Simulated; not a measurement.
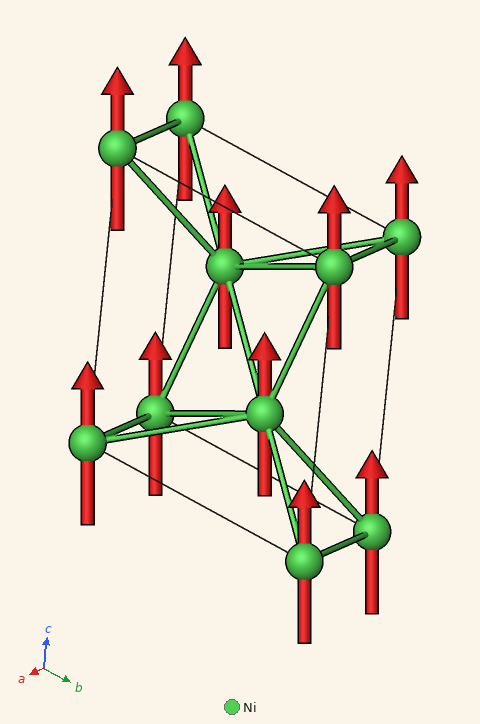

The figure gives a ball-and-stick picture of the atoms, viewed slightly off an axis. The cell (the run's own, in a reduced setting) is drawn as a box. Arrows are the site magnetic moments above 0.25 μB; longer means larger, and red and blue are up and down (without spin-orbit coupling the axis itself is arbitrary).

This is the state reached for Ni. Computational set-up: DFT LDA, scalar-relativistic, plane waves, PAW, wavefunction cutoff 420 eV, k-points about 0.23 Å⁻¹ apart, Gaussian smearing of 0.1 eV, collinear spins.

### Read the magnetic state from the picture.

Ferromagnetic (within this cell). Site moments: 3 Ni +0.6 μB. The net spin moment of the whole cell is 1.6 μB.

Its origin is a structure listed in the Materials Project. It was relaxed with the program, DFT LDA, scalar-relativistic, plane waves, PAW under a constraint or pressure on the cell, so some stress remains.

At this level of theory the cell isn't at rest (compressed, at 27 GPa), so its distances can differ from those at equilibrium, the more so the softer the solid, and its magnetic state may change on relaxation.

A run of the LDA cell relaxation behind this (3 atoms in its input) needed 36 s on 4 threads of Intel Xeon 6975P-C (Granite Rapids), with a peak memory of 0.83 GiB. Launch command: `dft run input.yaml --threads 4 --pin off --max-ram 8192MiB --backend cpu --events-out ev --progress --plain --runs-dir out`. The host was shared, and the program was a development build.
